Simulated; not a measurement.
# Single-point calculation, with input and output: Al₁₅GaO₂₄ (part 1 of 2)

Al₁₅GaO₂₄ (defect cell, 40 atoms in the cell), computed with DFT PBE, scalar-relativistic, plane waves, PAW, spin-polarised.

The structure derives from a Materials Project entry.

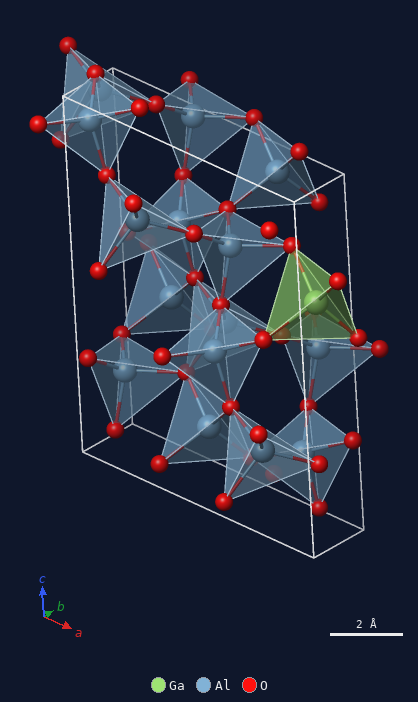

**Figure 1.** The structure as given in the input (polyhedral view of the cell of the calculation, seen slightly off an axis; polyhedra are completed across the faces of the cell). An atom can appear more than once, as a periodic image.

## Results in brief

- outcome: converged
- electrons treated: 202
- free energy: −25519.0189 eV
- Fermi energy: 4.900 eV
- gap on the k-point mesh: 4.18 eV
- net moment of the cell: 0.00 μB
- integrated absolute moment: 0.00 μB
- largest force (length of the vector): 0.021 eV/Å
- hardware: 4 threads of Intel Xeon @ 2.50GHz (Skylake/Cascade Lake), 96 GiB of memory available, shared host
- wall time: 3.9 min (CPU time 15 min)
- peak memory: 2.2 GiB

## Notes

The program warns: starting moments were lost or changed.

## Input
```yaml
crystal:
  lattice:
    - [4.835558, 2.752169, 4.924533]
    - [4.835559, -2.752169, -4.924533]
    - [-4.835559, 8.256506, -4.924533]
  atoms:
    - { symbol: Ga, position: [0.9877212042, 0.3759640986, 0.6843976996], spin: 0.2 }
    - { symbol: Al, position: [0.484347288, 0.3672472276, 0.1861557394] }
    - { symbol: Al, position: [0.2340315416, 0.8690205398, 0.4356158329] }
    - { symbol: Al, position: [0.7355093445, 0.8679087672, 0.9375641435] }
    - { symbol: Al, position: [0.3225672047, 0.7059144778, 0.6854872943] }
    - { symbol: Al, position: [0.8177005268, 0.7002867366, 0.1871395698] }
    - { symbol: Al, position: [0.5642841198, 0.2005327405, 0.4348136469] }
    - { symbol: Al, position: [0.0681205353, 0.2013389794, 0.9376221386] }
    - { symbol: Al, position: [0.0240657332, 0.6196148038, 0.9772167769] }
    - { symbol: Al, position: [0.5242213562, 0.6178032659, 0.4738540519] }
    - { symbol: Al, position: [0.2735578178, 0.1175456668, 0.7246944564] }
    - { symbol: Al, position: [0.7727602293, 0.1171252901, 0.2251148388] }
    - { symbol: Al, position: [0.356592115, 0.950712148, 0.9748507527] }
    - { symbol: Al, position: [0.8562184196, 0.9491631337, 0.4742500989] }
    - { symbol: Al, position: [0.6041113377, 0.451735588, 0.7240569223] }
    - { symbol: Al, position: [0.1060591194, 0.4503972092, 0.2254160593] }
    - { symbol: O, position: [0.4903039727, 0.2491683967, 0.7396017734] }
    - { symbol: O, position: [0.9901501785, 0.2487201282, 0.2408832641] }
    - { symbol: O, position: [0.7430932971, 0.7456965134, 0.4894031134] }
    - { symbol: O, position: [0.240930335, 0.7477956251, 0.9893616842] }
    - { symbol: O, position: [0.8653532104, 0.4989162483, 0.7976928703], spin: 0.2 }
    - { symbol: O, position: [0.3677882239, 0.4900266945, 0.2940028119] }
    - { symbol: O, position: [0.1179647138, 0.9903253754, 0.5443810215] }
    - { symbol: O, position: [0.6178999216, 0.9901978377, 0.0444913541] }
    - { symbol: O, position: [0.3038633128, 0.9256967, 0.7943340848] }
    - { symbol: O, position: [0.8028665873, 0.9245369418, 0.2940172918] }
    - { symbol: O, position: [0.5530052523, 0.4260480373, 0.5438903235] }
    - { symbol: O, position: [0.0533114663, 0.4259599587, 0.0450512667] }
    - { symbol: O, position: [0.8664161702, 0.7429160896, 0.0430121243] }
    - { symbol: O, position: [0.3713158593, 0.7474429971, 0.5411191993] }
    - { symbol: O, position: [0.1204452621, 0.2412239111, 0.79429744], spin: 0.2 }
    - { symbol: O, position: [0.6147624313, 0.2409450283, 0.290460209] }
    - { symbol: O, position: [0.2986822553, 0.1737503336, 0.0415821196] }
    - { symbol: O, position: [0.7917167726, 0.1683241229, 0.537373804], spin: 0.2 }
    - { symbol: O, position: [0.5487363654, 0.6760731268, 0.791610554] }
    - { symbol: O, position: [0.0488111759, 0.6740713821, 0.2915790206] }
    - { symbol: O, position: [0.8834245496, 0.0011021111, 0.8856683604] }
    - { symbol: O, position: [0.3765738136, 0.0021636714, 0.380328165] }
    - { symbol: O, position: [0.1376450773, 0.500630713, 0.6200228045], spin: 0.2 }
    - { symbol: O, position: [0.6329194121, 0.4997850412, 0.1342361882] }
magnetization:
  spin_polarized: true
basis:
  ecutwfc: 420
  fft_grid_basis: typed
kpoints:
  mp_grid: { grid: [2, 2, 2] }
hamiltonian:
  xc: pbe
  pseudopotentials: { kind: paw }
scf:
  occupations: { method: gaussian, width: 0.05 }
output:
  forces: true
  stress: false
  eigenvalues: true
  bader: true
  write_density: true
  volumetric_format: npy
  populations: true
```

Command:
```bash
dft run input.yaml --threads 4 --pin off --max-ram 10240MiB --backend cpu --events-out ev --progress --plain --runs-dir out
```

## Output
```
Engine: dft, x86_64-unknown-linux-gnu
Pseudopotentials: kind: paw
Pseudopotential: Ga, paw, valence charge 13, recommended cutoff 420 eV (normal), Ga.paw
Pseudopotential: Al, paw, valence charge 3, recommended cutoff 420 eV (normal), Al.paw
Pseudopotential: O, paw, valence charge 6, recommended cutoff 420 eV (normal), O.paw
Functional definition: PBE
  parameter kappa = 0.804
  parameter beta = 0.06672455060314922
  exchange = pbe_x(kappa = kappa, mu = beta*pi^2/3)
  correlation = pbe_c(beta = beta)
Crystal: 40 atoms, lattice volume = 524.296 Å³
Basis set: ecut = 420 eV, 10237 PW (Γ), exchange–correlation on 100×100×144 points (8 copies of the dense FFT grid, shifted against one another)
Bands: 142, of which v1, the nominal top of the filled ones, is band 101 counted from 1 (100 counted from 0)
Symmetry: 1 space group operations
Space group: P1 (ITA 1), of the structure as read, at distance tolerance 8.1e-5 Å
Magnetic group: BNS 1.1 (UNI 1), of the structure as read, at distance tolerance 8.1e-5 Å
k-points: 8
Non-local potential: Ga, projectors of the file, l = 0: 2, l = 1: 2, l = 2: 3, l = 3: 1
Non-local potential: Al, projectors of the file, l = 0: 2, l = 1: 2, l = 2: 1
Non-local potential: O, projectors of the file, l = 0: 2, l = 1: 2, l = 2: 1
PAW form: soft (Blöchl's): semilocal exchange-correlation on the pseudo side does not see the compensation charge
PAW one-centre angular grid: Ga, 590 points (default); XC on 64 Gauss nodes
PAW one-centre angular grid: Al, 110 points (default); XC on 64 Gauss nodes
PAW one-centre angular grid: O, 110 points (default); XC on 64 Gauss nodes
Initial density: superposition of atomic densities (chi_scale 0.1, normalization cell, long waves kept (reshape's long-wave potential 0.45 eV rms))
Starting moments: Σ|m| = 1 μB on 5 of 40 sites
Initial wavefunctions: pseudopotential atomic-orbital guess
Functional: x = pbe(κ = 0.804, μ = 0.2195149727645171), c = pbe(β = 0.06672455060314922)
SCF iter   1: F=—  HF=-25542.137447 eV  |F-HF|=—  |Δ(HF+E_count)|=         —  Δρ=6.39e-2 (↑5.84e-2 ↓6.39e-2)  dr2=7.94e1  dr2_m=1.99e-1  M=0.000 μB ∫|m|=0.144 μB  β_m=0.30  ethr=3.10e-3  ⟨swp⟩=6.0  Hψ=9584  notcnv=0  defer=165
preconditioner: auto → Resta (q_TF=auto, 2.327 Å⁻¹)  ε∞=2.8  [insulator: Δε(μ)=5.005 eV  Ē_g=17.237 eV  σ=0.050 eV  W_gap=1.00  n_scr=110 (ndim 8)  ℏωp=23.0 eV  f_vac=0.029  D(μ)=0.00/eV (n_scr^D=0)  ε∞_Penn≈2.8]
spin=Collinear: Resta preconditioning applied to the charge; magnetization (m = ρ↑ − ρ↓) channel mixes plain (no charge-response kernel on spin).
SCF iter   2: F=—  HF=-25523.344018 eV  |F-HF|=—  |Δ(HF+E_count)|=    1.88e1  Δρ=2.95e-2 (↑2.56e-2 ↓2.95e-2)  dr2=1.70e1  dr2_m=1.01e-1  M=0.000 μB ∫|m|=0.118 μB  β_m=0.30  ethr=3.10e-3  ⟨swp⟩=3.0  Hψ=4368  notcnv=0  defer=580
SCF iter   3: F=—  HF=-25519.272699 eV  |F-HF|=—  |Δ(HF+E_count)|=    4.07e0  Δρ=1.63e-2 (↑1.57e-2 ↓1.63e-2)  dr2=2.83e0  dr2_m=5.25e-2  M=0.000 μB ∫|m|=0.096 μB  β_m=0.30  ethr=3.10e-3  ⟨swp⟩=3.0  Hψ=3421  notcnv=0  defer=580
SCF iter   4: F=—  HF=-25518.922357 eV  |F-HF|=—  |Δ(HF+E_count)|=   3.50e-1  Δρ=3.97e-3 (↑3.97e-3 ↓2.98e-3)  dr2=1.20e-1  dr2_m=2.73e-2  M=0.000 μB ∫|m|=0.076 μB  β_m=0.30  ethr=1.40e-3  ⟨swp⟩=2.1  Hψ=3934  notcnv=0  defer=582
SCF iter   5: F=—  HF=-25518.969796 eV  |F-HF|=—  |Δ(HF+E_count)|=   4.74e-2  Δρ=2.91e-3 (↑2.91e-3 ↓1.86e-3)  dr2=3.77e-2  dr2_m=1.45e-2  M=0.000 μB ∫|m|=0.060 μB  β_m=0.30  ethr=5.93e-5  ⟨swp⟩=2.5  Hψ=2595  notcnv=0  defer=582
SCF iter   6: F=—  HF=-25519.003769 eV  |F-HF|=—  |Δ(HF+E_count)|=   3.40e-2  Δρ=1.68e-3 (↑1.68e-3 ↓1.35e-3)  dr2=9.57e-3  dr2_m=7.78e-3  M=0.000 μB ∫|m|=0.047 μB  β_m=0.30  ethr=1.87e-5  ⟨swp⟩=2.0  Hψ=2996  notcnv=0  defer=582
SCF iter   7: F=—  HF=-25519.016294 eV  |F-HF|=—  |Δ(HF+E_count)|=   1.25e-2  Δρ=9.75e-4 (↑9.33e-4 ↓9.75e-4)  dr2=6.77e-4  dr2_m=4.21e-3  M=0.000 μB ∫|m|=0.037 μB  β_m=0.30  ethr=4.74e-6  ⟨swp⟩=2.0  Hψ=2916  notcnv=0  defer=582
Mixer restart at iter 7: flushing history
spin-set hold released at iteration 7 (site moments contracting): the magnetisation degrees of freedom join the quasi-Newton model from the next iteration; the mixer history was flushed
SCF iter   8: F=—  HF=-25519.017262 eV  |F-HF|=—  |Δ(HF+E_count)|=   9.68e-4  Δρ=7.16e-4 (↑6.96e-4 ↓7.16e-4)  dr2=4.08e-4  dr2_m=2.31e-3  M=0.000 μB ∫|m|=0.029 μB  β_m=0.65  ethr=3.35e-7  ⟨swp⟩=2.3  Hψ=2743  notcnv=0  defer=582
SCF iter   9: F=—  HF=-25519.018709 eV  |F-HF|=—  |Δ(HF+E_count)|=   1.45e-3  Δρ=7.53e-5 (↑5.77e-5 ↓7.53e-5)  dr2=3.72e-5  dr2_m=1.19e-5  M=0.000 μB ∫|m|=0.004 μB  β_m=0.70  ethr=2.02e-7  ⟨swp⟩=2.2  Hψ=3310  notcnv=0  defer=582
SCF iter  10: F=—  HF=-25519.018923 eV  |F-HF|=—  |Δ(HF+E_count)|=   2.14e-4  Δρ=3.76e-5 (↑3.76e-5 ↓2.02e-5)  dr2=9.50e-6  dr2_m=2.23e-6  M=0.000 μB ∫|m|=0.002 μB  β_m=0.73  ethr=1.84e-8  ⟨swp⟩=2.0  Hψ=3844  notcnv=0  defer=582
SCF iter  11: F=—  HF=-25519.018931 eV  |F-HF|=—  |Δ(HF+E_count)|=   7.63e-6  Δρ=8.44e-6 (↑8.27e-6 ↓8.44e-6)  dr2=1.25e-6  dr2_m=8.03e-8  M=0.000 μB ∫|m|=0.000 μB  β_m=0.81  ethr=4.70e-9  ⟨swp⟩=2.0  Hψ=3137  notcnv=0  defer=582
SCF iter  12: F=—  HF=-25519.018932 eV  |F-HF|=—  |Δ(HF+E_count)|=   1.17e-6  Δρ=6.79e-6 (↑6.79e-6 ↓6.22e-6)  dr2=7.80e-7  dr2_m=1.03e-9  M=0.000 μB ∫|m|=0.000 μB  β_m=0.69  ethr=6.17e-10  ⟨swp⟩=2.1  Hψ=3285  notcnv=0  defer=582
SCF iter  13: F=—  HF=-25519.018932 eV  |F-HF|=—  |Δ(HF+E_count)|=   4.93e-8  Δρ=1.64e-6 (↑1.44e-6 ↓1.64e-6)  dr2=4.72e-8  dr2_m=2.54e-9  M=0.000 μB ∫|m|=0.000 μB  β_m=0.80  ethr=4.95e-11  ⟨swp⟩=15.7  Hψ=14781  notcnv=0
SCF iter  14: F=—  HF=-25519.018932 eV  |F-HF|=—  |Δ(HF+E_count)|=   4.65e-8  Δρ=7.73e-7 (↑5.40e-7 ↓7.73e-7)  dr2=6.54e-9  dr2_m=4.88e-10  M=0.000 μB ∫|m|=0.000 μB  β_m=0.75  ethr=2.34e-11  ⟨swp⟩=3.0  Hψ=5312  notcnv=0
SCF iter  15: F=-25519.018932 eV  HF=-25519.018932 eV  |F-HF|=7.64e-11  |Δ(HF+E_count)|=   2.34e-9  Δρ=2.89e-7 (↑2.89e-7 ↓1.61e-7)  dr2=6.31e-10  dr2_m=1.23e-10  M=0.000 μB ∫|m|=0.000 μB  ethr=3.24e-12  ⟨swp⟩=3.4  Hψ=5241  notcnv=0
SCF 1 converged in 15 iterations: F = -25519.018932 eV  dr2 = 6.31e-10
  greatest PAW one-centre occupation: 0.996 electrons in one spin orbital (limit 2), on the Ga atom at site 0 (counted from 0), in its partial waves of l = 2
```

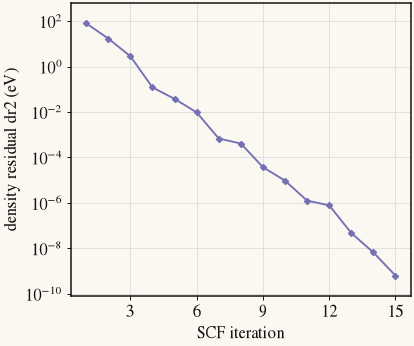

**Figure 2.** Convergence of the self-consistent field: density residual dr2 against the SCF iteration. The residual falls at every step.

```
WARN: the starting moments were not kept: the SCF closed with an absolute magnetisation of 1.3e-5 μB, where they sum to 1 μB in size (5 sites). That is at most 0.1 of that sum. Measured as dr2_m measures the in/out step, that magnetisation stands 2.7e-11 eV from none, at or under the dr2_threshold of 1.0e-7 eV: it is no larger than a step whose dr2_m would equal this threshold. The system may hold no moment; this SCF shows only that its start led to no more than that. To try another start: raise the starting moments (crystal.atoms[].spin, magnetization.per_species, magnetization.initial_magnetization, or on a non-collinear deck that types none of these the spinor_matrix: blocks that start its atoms; where the total moment is fixed, keep their sum and leave initial_magnetization as it is; typed ones take the place of any that the run laid by itself, positive ones on a crystal's lanthanoids without a Hubbard term where scf.initial_density.shell_occupations: [] is typed) or, if the notice of its spin-set hold's release reads "site moments contracting" or "site moments show no strong build", lengthen the hold (scf.mixing.spin_hold: { on: { confirm: 4 } }). Each may lead to a state that holds a moment. A second SCF, from the converged charge density, with the starting moments and any scf.initial_density.shell_occupations laid on it anew, would have followed, and was not run: the deck does not ask for one (magnetization.retry_lost_moments is false, the default). To let it run, set magnetization.retry_lost_moments: true and run the deck again, where that key's refused combinations let it; where memory then withholds it, that run's warning says so.
SCF converged after 15 iterations
Magnetization: 0.0000 μB (101.0000 up, 101.0000 down)
Absolute magnetization: 0.0000 μB (∫|ρ↑−ρ↓|, with the PAW one-centre terms)
Spin contamination: 0.0000 ħ² per cell (⟨S²⟩ above its minimum at these occupations)
Per-site moments (μB) at R_I (Å): [(9.813733572263513e-8, 0.7256812298048636), (-7.042843747459782e-10, 0.6967703504590234), (-1.6361989161093394e-9, 0.6961738866943321), (-2.1221765513258067e-9, 0.6965122044334497), (5.849119964437581e-8, 0.6999393991266565), (-3.6780776136515525e-10, 0.6966601064733654), (3.193581681337129e-8, 0.6964757086691284), (3.3007163398138514e-8, 0.6966446806914871), (2.9824656040462863e-8, 0.6966206886724933), (-2.4986580234965313e-9, 0.6959666092682109), (3.5871832707944186e-8, 0.6960547569967583), (-2.441383985452954e-9, 0.6963011545286342), (-3.1874206394339947e-9, 0.6966437213397729), (3.529122268529763e-8, 0.6963984693325739), (3.043341803550901e-8, 0.6957596503269593), (-7.405563138745675e-10, 0.6958760897364098), (5.879562768572143e-8, 0.6957596503269593), (1.0286284972563073e-8, 0.6958760897364098), (3.815918528808279e-8, 0.6959666092682109), (5.189810807759348e-8, 0.6966206886724933), (-1.4211756257487293e-6, 0.7379302469375839), (1.1349378008626237e-8, 0.740016825900781), (5.304658098884514e-8, 0.7397494129471526), (-3.0480952435038156e-9, 0.7391830371153595), (4.803953595789032e-8, 0.7359725998910037), (3.1562423766359605e-8, 0.7377659293345871), (6.840924219775561e-8, 0.7403881764951795), (4.6490312828170716e-8, 0.7396040244026935), (2.9120054284618005e-8, 0.7382670140190891), (2.3677392571866258e-8, 0.7388889606493322), (-1.438742484748745e-6, 0.7349216386204426), (3.437307766491241e-8, 0.7390686671581543), (3.129459511548417e-8, 0.7387403709146679), (-1.4514246830089754e-6, 0.7355591227810113), (4.971703859459289e-8, 0.7390491454470882), (8.438258429508924e-9, 0.7388245836795542), (3.536510182660083e-8, 0.6965122044334497), (2.556052202138117e-8, 0.6961738866943321), (-1.7520478580591871e-6, 0.6999393991266565), (2.101185994861617e-9, 0.6966601064733654)]
Free energy (F): -25519.018932 eV
Harris-Foulkes:  -25519.018932 eV  (|F-HF|=7.64e-11)
Internal energy: -25519.018932 eV  (E = F + TS)
E sigma→0 (E₀):  -25519.018932 eV
Fermi energy:    4.900139 eV
--- Per-component energies (eV) ---
  E_band       = -764.737070
  E_kinetic    = 4766.474016
  E_local      = -14439.044977  (includes V_loc(G=0)·N_el)
  E_nonlocal   = 1735.642455
  E_hartree    = 5654.930029
  E_xc         = -2456.691216
  E_vxc        = -2778.037195  (∫ρ·V_xc dr)
  E_paw        = -12822.417812  (= ΣΔE_a)
  E_vpaw       = -1359.690205  (= ΣTr[D̂ρ^β])
  E_aug_tail   = 0.060588  (compensation charges beyond the density's cutoff)
  E_ewald      = -7957.972014
  E_smearing   = -0.000000  (= −TS)
  E_closure    = 0.000000  (closes the sum)
  Σ components = -25519.018932   (vs F -25519.018932, Δ=0.00e0)
```
